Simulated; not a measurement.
## Run report: WSi$_{2}$, geometry relaxation

The run: geometry relaxation of WSi$_{2}$ (P6₂22, 9 atoms in the cell). Method and program: DFT PBE, scalar-relativistic, plane waves, PAW, PAW set soft_1, no spin polarisation.

The structure derives from a Materials Project entry. Figures and captions count atoms from 1; the log counts them from 0 in places.

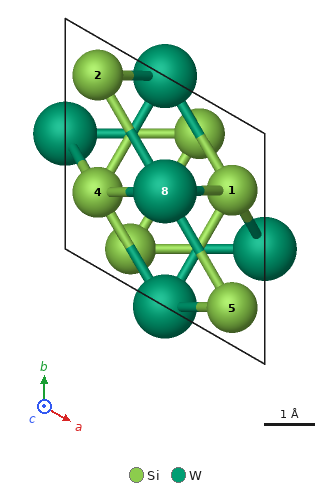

The input geometry (ball-and-stick view of the cell of the calculation, along the c axis; atoms are numbered from 1 in the order of the input). Near neighbours in the crystal (not all of them lie inside the picture): Si has 5 Si at 2.57 to 2.69 Å and 5 W at 2.59 to 2.69 Å; W has 10 Si at 2.59 to 2.69 Å.

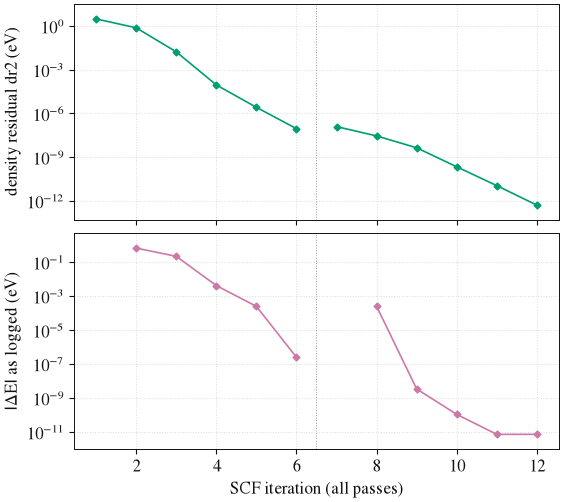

Convergence of the self-consistent field: density residual dr2 and size of the energy change against the SCF iteration. The dotted lines part the SCF passes of the relaxation: geometry steps, rejected trials and re-solves on a re-selected basis. The passes take 6 and 6 iterations.

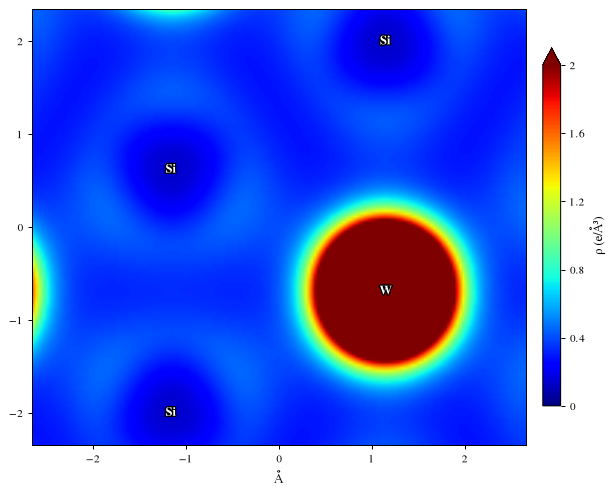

Valence electron density on the (001) plane of the conventional cell. The section cuts through Si and W sites. Si–Si (2.62 Å): the density is about 0.34 e/Å³ at the midpoint, a local maximum along the line. Si–W (2.65 Å): the density is about 0.4 e/Å³ at the midpoint. Si–Si (2.69 Å): the density is about 0.29 e/Å³ at the midpoint. Away from the nuclei the density in this plane falls to 0.29 e/Å³ at its lowest. In a PAW calculation such maps are meaningful between the atoms, not at the nuclei.

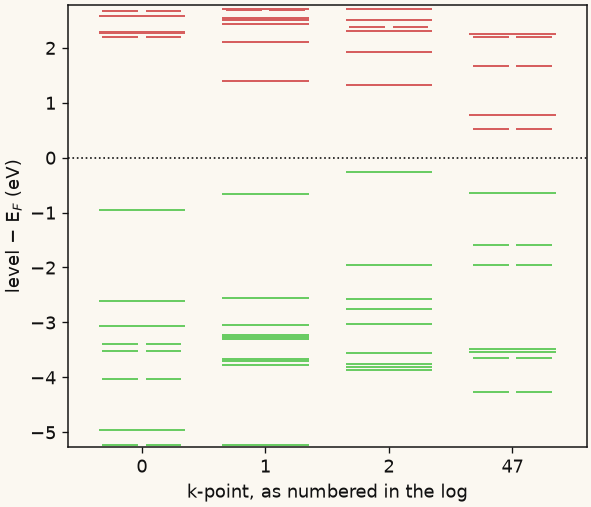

Kohn–Sham levels near the Fermi level (dotted) at the few k-points that the log prints; levels within 0.02 eV of each other stand side by side. Among these points the highest filled and lowest empty levels are 0.79 eV apart; the gap on the full mesh, 0.14 eV, has an edge at a point that isn't printed.

These pictures come from the run below.

## The input
```yaml
crystal:
  lattice:
    - [4.6143995253, 0.0, 0.0]
    - [-2.3071997627, 3.9961872121, 0.0]
    - [0.0, 0.0, 6.6468916183]
  atoms:
    - { symbol: Si, position: [0.8363432358, 0.6726864716, 0.5] }
    - { symbol: Si, position: [0.1636567642, 0.8363432358, 0.8333333333] }
    - { symbol: Si, position: [0.6726864716, 0.8363432358, 0.1666666667] }
    - { symbol: Si, position: [0.1636567642, 0.3273135284, 0.5] }
    - { symbol: Si, position: [0.8363432358, 0.1636567642, 0.8333333333] }
    - { symbol: Si, position: [0.3273135284, 0.1636567642, 0.1666666667] }
    - { symbol: W, position: [0.0, 0.5, 0.1666666667] }
    - { symbol: W, position: [0.5, 0.5, 0.8333333333] }
    - { symbol: W, position: [0.5, 0.0, 0.5] }
basis:
  ecutwfc: 420
kpoints:
  mp_grid: { grid: [9, 9, 6] }
hamiltonian:
  xc: pbe
  pseudopotentials: { kind: paw, paw: { folder: soft_1 } }
scf:
  occupations: { method: gaussian, width: 0.01 }
output:
  forces: true
  stress: true
  eigenvalues: true
  write_density: true
  write_potential: true
  elf: true
  volumetric_format: npy
relax:
  adjacent_minimum: "off"
  f_tol: 0.005
  max_steps: 80
  cell: { stress_tol: 0.05 }
```

Run as:
```bash
dft run input.yaml --threads 4 --pin off --max-ram 8192MiB --backend cpu --events-out ev --progress --plain --runs-dir out
```

## Output
```
Engine: dft, x86_64-unknown-linux-gnu
Pseudopotentials: kind: paw
Pseudopotential: Si, paw, valence charge 4, recommended cutoff 420 eV (normal), [file]
Pseudopotential: W, paw, valence charge 14, recommended cutoff 420 eV (normal), [file]
Functional definition: PBE
  parameter kappa = 0.804
  parameter beta = 0.06672455060314922
  exchange = pbe_x(kappa = kappa, mu = beta*pi^2/3)
  correlation = pbe_c(beta = beta)
Crystal: 9 atoms, lattice volume = 122.569 Å³
Basis set: ecut = 420 eV, 2405 PW (Γ), exchange–correlation on 64×64×90 points (8 copies of the dense FFT grid, shifted against one another)
Bands: 42, of which v1, the nominal top of the filled ones, is band 33 counted from 1 (32 counted from 0)
Symmetry: 12 space group operations
Space group: P6222 (ITA 180), of the structure as read, at distance tolerance 5.0e-5 Å
k-points: 48 of 486 (time reversal used)
Non-local potential: Si, projectors of the file, l = 0: 2, l = 1: 2, l = 2: 1
Non-local potential: W, projectors of the file, l = 0: 3, l = 1: 2, l = 2: 2, l = 3: 1
PAW form: soft (Blöchl's): semilocal exchange-correlation on the pseudo side does not see the compensation charge
PAW one-centre angular grid: Si, 110 points (default); XC on 64 Gauss nodes
PAW one-centre angular grid: W, 590 points (default); XC on 64 Gauss nodes
Initial density: superposition of atomic densities (chi_scale 0.1, normalization cell, long waves kept (reshape's long-wave potential 0.00 eV rms))
Initial wavefunctions: pseudopotential atomic-orbital guess
Functional: x = pbe(κ = 0.804, μ = 0.2195149727645171), c = pbe(β = 0.06672455060314922)
SCF iter   1: F=—  HF=-34975.948311 eV  |F-HF|=—  |Δ(HF+E_count)|=         —  Δρ=4.89e-2  dr2=3.06e0  ethr=3.10e-3  ⟨swp⟩=7.3  Hψ=9456  notcnv=0
preconditioner: auto → Resta (q_TF=auto, 2.461 Å⁻¹)  ε∞=9.1  [insulator: Δε(μ)=0.060 eV  Ē_g=7.650 eV  σ=0.010 eV  W_gap=1.00  n_scr=34 (ndim 8)  ℏωp=21.7 eV  f_vac=0.000  D(μ)=0.00/eV (n_scr^D=0)  ε∞_Penn≈9.1]
SCF iter   2: F=—  HF=-34975.280400 eV  |F-HF|=—  |Δ(HF+E_count)|=   6.68e-1  Δρ=2.69e-2  dr2=7.55e-1  ethr=3.10e-3  ⟨swp⟩=2.8  Hψ=3547  notcnv=0  defer=127
SCF iter   3: F=—  HF=-34975.060620 eV  |F-HF|=—  |Δ(HF+E_count)|=   2.20e-1  Δρ=4.23e-3  dr2=1.69e-2  ethr=1.14e-3  ⟨swp⟩=3.4  Hψ=3509  notcnv=0  defer=128
SCF iter   4: F=—  HF=-34975.056465 eV  |F-HF|=—  |Δ(HF+E_count)|=   4.15e-3  Δρ=3.07e-4  dr2=9.08e-5  ethr=2.56e-5  ⟨swp⟩=2.4  Hψ=3257  notcnv=0  defer=129
SCF iter   5: F=—  HF=-34975.056714 eV  |F-HF|=—  |Δ(HF+E_count)|=   2.49e-4  Δρ=5.21e-5  dr2=2.65e-6  ethr=1.38e-7  ⟨swp⟩=2.6  Hψ=3342  notcnv=0  defer=129
SCF iter   6: F=-34975.056714 eV  HF=-34975.056714 eV  |F-HF|=1.37e-8  |Δ(HF+E_count)|=   2.49e-7  Δρ=9.17e-6  dr2=9.14e-8  ethr=1.52e-10  ⟨swp⟩=16.1  Hψ=14675  notcnv=0
SCF 1 converged in 6 iterations: F = -34975.056714 eV  dr2 = 9.14e-8
  greatest PAW one-centre occupation: 0.999 electrons in one spin orbital (limit 2), on the W atom at site 8 (counted from 0), in its partial waves of l = 0
relax step   1: F+E_penalty+E_count = -34975.05671400 eV  Δ(F+E_penalty+E_count) = +0.000e0 eV  max|allowed force component| = 2.861e-4 eV/Å  Δτ_max = 0.0000 Å  P = -0.000 GPa  Ω = 122.569 Å³  (6 SCF iters, dr2 threshold 1.00e-7 eV, accepted)
Initial density: handed on by an earlier stage of this run
Initial wavefunctions: pseudopotential atomic-orbital guess (no wavefunctions were taken with the density)
iter 1 solved again at ethr=1.43e-7 eV; its pass at ethr=3.10e-3 eV (dr2=9.46e-5 eV) is discarded
SCF iter   1: F=—  HF=-34975.056463 eV  |F-HF|=—  |Δ(HF+E_count)|=         —  Δρ=1.01e-5  dr2=1.26e-7  ethr=1.43e-7  ⟨swp⟩=3.7  Hψ=14624  notcnv=0
preconditioner: auto → Resta (q_TF=auto, 2.461 Å⁻¹)  ε∞=9.4  [insulator: Δε(μ)=0.141 eV  Ē_g=7.500 eV  σ=0.010 eV  W_gap=1.00  n_scr=34 (ndim 8)  ℏωp=21.7 eV  f_vac=0.000  D(μ)=0.00/eV (n_scr^D=0)  ε∞_Penn≈9.4]
SCF iter   2: F=—  HF=-34975.056714 eV  |F-HF|=—  |Δ(HF+E_count)|=   2.51e-4  Δρ=5.56e-6  dr2=2.90e-8  ethr=1.91e-10  ⟨swp⟩=2.0  Hψ=3061  notcnv=0
SCF iter   3: F=—  HF=-34975.056714 eV  |F-HF|=—  |Δ(HF+E_count)|=   3.43e-9  Δρ=2.01e-6  dr2=4.45e-9  ethr=4.39e-11  ⟨swp⟩=1.0  Hψ=2016  notcnv=0
SCF iter   4: F=—  HF=-34975.056714 eV  |F-HF|=—  |Δ(HF+E_count)|=  1.09e-10  Δρ=4.66e-7  dr2=2.21e-10  ethr=6.75e-12  ⟨swp⟩=2.0  Hψ=3025  notcnv=0
iter 5 did not close the SCF: its close was put off for the readings that it lacked (scf_convergence_deferred on its scf_iter line)
SCF iter   5: F=-34975.056714 eV  HF=-34975.056714 eV  |F-HF|=7.28e-12  |Δ(HF+E_count)|=  7.28e-12  Δρ=1.10e-7  dr2=1.13e-11  ethr=1.00e-12  ⟨swp⟩=1.0  Hψ=2016  notcnv=0
SCF iter   6: F=-34975.056714 eV  HF=-34975.056714 eV  |F-HF|=7.28e-12  |Δ(HF+E_count)|=  7.28e-12  Δρ=2.01e-8  dr2=5.18e-13  ethr=1.00e-12  ⟨swp⟩=4.7  Hψ=7123  notcnv=0
SCF 2 converged in 6 iterations: F = -34975.056714 eV  dr2 = 5.18e-13
relax step   2: F+E_penalty+E_count = -34975.05671402 eV  Δ(F+E_penalty+E_count) = -1.707e-8 eV  max|allowed force component| = 2.955e-4 eV/Å  Δτ_max = 0.0000 Å  P = -0.000 GPa  Ω = 122.569 Å³  stress off target by 6.23e-3 GPa  SCF on the basis re-selected at this cell (its energy is not comparable with the rows above)  (6 SCF iters)
basis re-selected at this cell: Δ(F+E_penalty+E_count) = -1.707e-8 eV, ΔP = -0.000 GPa vs the last step (what re-selecting the basis moved, of the pressure what is left beyond the Pulay correction that the steps carried, after the strain that the cell walked since its last selection, with what the two solves' SCF thresholds leave and, on support functions, any second-order correction that the steps lacked; it is no measure of the basis error at this ecutwfc). This SCF's stress stands 6.23e-3 GPa from its target on what of the cell is left free (relax.cell.stress_tol is 5.00e-2 GPa) and its largest allowed force component is 2.96e-4 eV/Å (relax.f_tol is 5.00e-3 eV/Å): within both
SCF converged after 6 iterations
Free energy (F): -34975.056714 eV
Harris-Foulkes:  -34975.056714 eV  (|F-HF|=7.28e-12)
Internal energy: -34975.056714 eV  (E = F + TS)
E sigma→0 (E₀):  -34975.056714 eV
Fermi energy:    17.072182 eV
--- Per-component energies (eV) ---
  E_band       = -253.738849
  E_kinetic    = 1536.858596
  E_local      = -2665.251459  (includes V_loc(G=0)·N_el)
  E_nonlocal   = 54.054485
  E_hartree    = 1156.432691
  E_xc         = -1153.630119
  E_vxc        = -997.002470  (∫ρ·V_xc dr)
  E_paw        = -28802.123673  (= ΣΔE_a)
  E_vpaw       = -495.264069  (= ΣTr[D̂ρ^β])
  E_aug_tail   = 0.000657  (compensation charges beyond the density's cutoff)
  E_ewald      = -5101.397892
  E_smearing   = -0.000000  (= −TS)
  E_closure    = 0.000000  (closes the sum)
  Σ components = -34975.056714   (vs F -34975.056714, Δ=0.00e0)
--- Forces (eV/Å), atoms counted from 1 ---
  atom   1  Si     0.00000000    -0.00029552    -0.00000000
  atom   2  Si     0.00025592    -0.00014776     0.00000000
  atom   3  Si    -0.00025592    -0.00014776     0.00000000
  atom   4  Si    -0.00000000     0.00029552     0.00000000
  atom   5  Si    -0.00025592     0.00014776    -0.00000000
  atom   6  Si     0.00025592     0.00014776    -0.00000000
  atom   7  W      0.00000000     0.00000000    -0.00000000
  atom   8  W      0.00000000     0.00000000    -0.00000000
  atom   9  W     -0.00000000     0.00000000     0.00000000
  max |Σ_I F_I| component: 8.10e-17 eV/Å
--- Stress (GPa, compression-positive) ---
        0.002497      -0.000000       0.000000
       -0.000000       0.002497       0.000000
       -0.000000       0.000000      -0.006235
  P = ⅓ Tr σ = -0.0004 GPa (-0.004 kbar)
--- Band table (eV; the first three rows and the last of 48) ---
  k-point 0: bands = ["-57.2405", "-57.2285", "-57.2285", "-21.6167", "-21.6130", "-21.6130", "-21.5891", "-21.5891", "-21.5170", "-21.4857", "-21.4857", "-21.4712", "2.4460", "5.6707", "5.6707", "9.4463", "9.9864", "9.9864", "10.6710", "10.6710", "11.4844", "11.8409", "11.8409", "12.1134", "13.0339", "13.0339", "13.5459", "13.5459", "13.6738", "13.6738", "14.0143", "14.4666", "16.1206", "19.2655", "19.2655", "19.3334", "19.3689", "19.6508", "19.7393", "19.7393", "19.9206", "19.9206"]
  k-point 1: bands = ["-57.2400", "-57.2311", "-57.2264", "-21.6365", "-21.6133", "-21.5943", "-21.5847", "-21.5835", "-21.5180", "-21.5031", "-21.4772", "-21.4697", "2.5516", "4.8196", "6.5110", "9.5314", "9.8978", "10.2943", "10.4086", "10.9838", "11.0360", "11.4926", "11.6403", "11.8420", "13.3005", "13.3639", "13.3991", "13.7694", "13.8030", "13.8408", "14.0279", "14.5145", "16.4180", "18.4758", "19.1855", "19.5096", "19.5865", "19.6158", "19.7566", "19.7579", "19.7862", "20.0174"]
  k-point 2: bands = ["-57.2386", "-57.2339", "-57.2250", "-21.6516", "-21.6042", "-21.5981", "-21.5850", "-21.5513", "-21.5205", "-21.5166", "-21.4944", "-21.4588", "2.8633", "4.0317", "7.2451", "9.7745", "9.9381", "10.0335", "10.2379", "11.0443", "11.1010", "11.2736", "11.2832", "11.5003", "13.2015", "13.2593", "13.3180", "13.5207", "14.0440", "14.3247", "14.4920", "15.1190", "16.8040", "18.3900", "18.9897", "19.3776", "19.4452", "19.4481", "19.5748", "19.7750", "19.9007", "19.9101"]
  k-point 47: bands = ["-57.2364", "-57.2305", "-57.2305", "-21.6490", "-21.6355", "-21.6355", "-21.5641", "-21.5641", "-21.5381", "-21.4829", "-21.4829", "-21.4533", "5.7260", "5.7260", "6.0029", "6.8322", "6.8322", "7.8138", "10.7146", "10.8769", "10.8769", "11.4866", "12.8110", "12.8110", "13.4234", "13.4234", "13.5370", "13.5926", "15.1097", "15.1097", "15.4823", "15.4823", "16.4288", "17.5924", "17.5924", "17.8520", "18.7462", "18.7462", "19.2681", "19.2681", "19.3303", "20.2202"]
--- Relaxed structure (1 steps of the walk, 1 accepted, 1 SCFs on fresh bases) ---
  F+E_penalty+E_count = -34975.05671402 eV   max|allowed force component| = 2.955e-4 eV/Å   (the final SCF, on the basis selected at the relaxed cell)
  cell:  # Å, volume = 122.5687 Å³
    - [4.614399525288075, 2.8867557934832826e-11, 0.0]
    - [-2.3071997626690375, 3.9961872120958937, 0.0]
    - [0.0, 0.0, 6.6468916183]
  atoms:
    - { symbol: Si, position: [0.8363432358, 0.6726864716, 0.5] }
    - { symbol: Si, position: [0.16365676420000003, 0.8363432357999999, 0.8333333333333334] }
    - { symbol: Si, position: [0.6726864716, 0.8363432357999999, 0.16666666666666669] }
    - { symbol: Si, position: [0.1636567642, 0.3273135284, 0.5] }
    - { symbol: Si, position: [0.8363432357999999, 0.1636567642, 0.8333333333333334] }
    - { symbol: Si, position: [0.32731352839999994, 0.1636567642, 0.16666666666666669] }
    - { symbol: W, position: [0.0, 0.49999999999999994, 0.16666666666666669] }
    - { symbol: W, position: [0.5, 0.49999999999999994, 0.8333333333333334] }
    - { symbol: W, position: [0.49999999999999994, -4.0389678347315804e-28, 0.5] }
```

## Trajectory as extended XYZ (Å, eV, eV/Å), 2 frames, from step=1 to step=2
```
9
Lattice="4.6144 0.0000 0.0000 -2.3072 3.9962 0.0000 0.0000 0.0000 6.6469" Properties=species:S:1:pos:R:3:forces:R:3 step=1 energy=-34975.05671 pressure_GPa=-0.00
Si    2.3072    2.6882    3.3234    0.0000  -0.0003   0.0000
Si   -1.1744    3.3422    5.5391    0.0002  -0.0001   0.0000
Si    1.1744    3.3422    1.1078   -0.0002  -0.0001   0.0000
Si    0.0000    1.3080    3.3234    0.0000   0.0003   0.0000
Si    3.4816    0.6540    5.5391   -0.0002   0.0001   0.0000
Si    1.1328    0.6540    1.1078    0.0002   0.0001   0.0000
W    -1.1536    1.9981    1.1078    0.0000   0.0000   0.0000
W     1.1536    1.9981    5.5391    0.0000   0.0000   0.0000
W     2.3072    0.0000    3.3234    0.0000   0.0000   0.0000
9
Lattice="4.6144 0.0000 0.0000 -2.3072 3.9962 0.0000 0.0000 0.0000 6.6469" Properties=species:S:1:pos:R:3:forces:R:3 step=2 energy=-34975.05671 pressure_GPa=-0.00
Si    2.3072    2.6882    3.3234    0.0000  -0.0003   0.0000
Si   -1.1744    3.3422    5.5391    0.0003  -0.0001   0.0000
Si    1.1744    3.3422    1.1078   -0.0003  -0.0001   0.0000
Si    0.0000    1.3080    3.3234    0.0000   0.0003   0.0000
Si    3.4816    0.6540    5.5391   -0.0003   0.0001   0.0000
Si    1.1328    0.6540    1.1078    0.0003   0.0001   0.0000
W    -1.1536    1.9981    1.1078    0.0000   0.0000   0.0000
W     1.1536    1.9981    5.5391    0.0000   0.0000   0.0000
W     2.3072    0.0000    3.3234    0.0000   0.0000   0.0000
```

## Results in brief

| quantity | value |
| --- | --- |
| outcome | converged |
| space group (tolerance 0.01 Å) | P6₂22 (180) |
| electrons treated | 66 |
| free energy | −34975.0567 eV |
| Fermi energy | 17.072 eV |
| gap on the k-point mesh | 0.14 eV |
| pressure | 0.00 GPa |
| final volume | 122.57 Å³ |
| largest force (length of the vector) at the end | under 0.001 eV/Å |
| final cell | a = 4.614 Å, b = 4.614 Å, c = 6.647 Å, α = 90.00°, β = 90.00°, γ = 120.00° |
| hardware | 4 threads of AMD EPYC (Zen 5), 32 GiB of memory available, shared host |
| wall time | 3.9 s (CPU time 15 s) |
| peak memory | 0.6 GiB |

## Notes

Spin–orbit coupling is left out, which matters for W.
